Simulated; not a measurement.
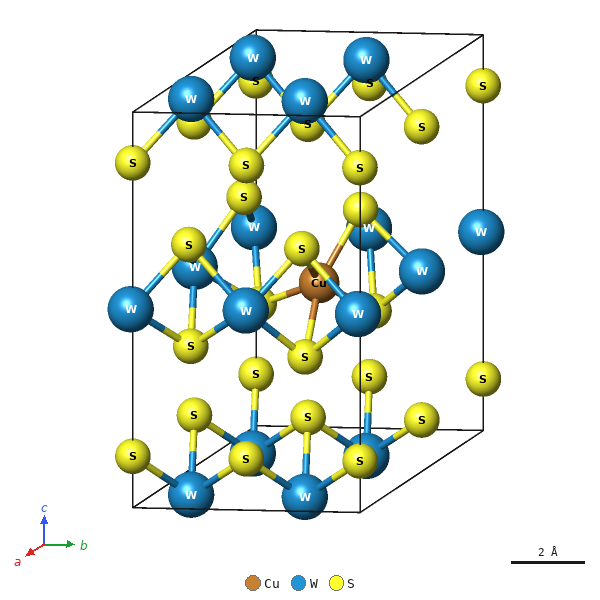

View from a general direction, drawn as a ball-and-stick model. The lines enclose the supercell; boundary atoms appear with their images. The host is WS2, in a cell of 24 sites, and the cell carries a charge of +1.

What defect is present?

Answer. Copper on a tungsten site (a substitutional impurity). It is bonded to five S at about 2.3 Å. Some metal-metal contacts may not be counted.

Electronic-structure method: DFT PBE+D3(BJ), scalar-relativistic, plane waves, PAW. Parameters: 420 eV cutoff, 3×3×2 k-mesh, Gaussian smearing of 0.01 eV, collinear spins.

Is a magnetic moment found?

Answer. Yes, a net moment of 0.7 μB per cell in this solution.

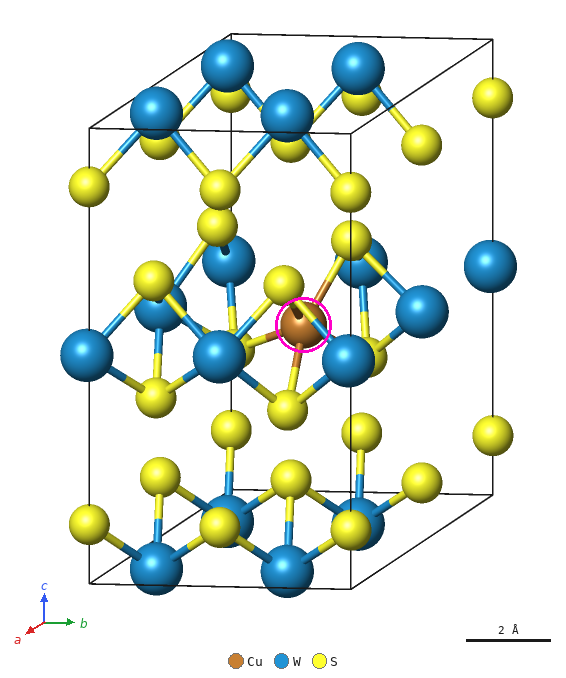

The same cell with a ring at the defect's site.

The atoms were relaxed in the host's cell with DFT PBE+D3(BJ), scalar-relativistic, plane waves, PAW.

The PBE+D3(BJ) relaxation behind this (24 atoms in its input) took 31 s (wall time) on 4 threads of AMD EPYC 9R45 (Zen 5), with a peak memory of 1.8 GiB. The machine was shared, so the time is rough. The program was a development build.
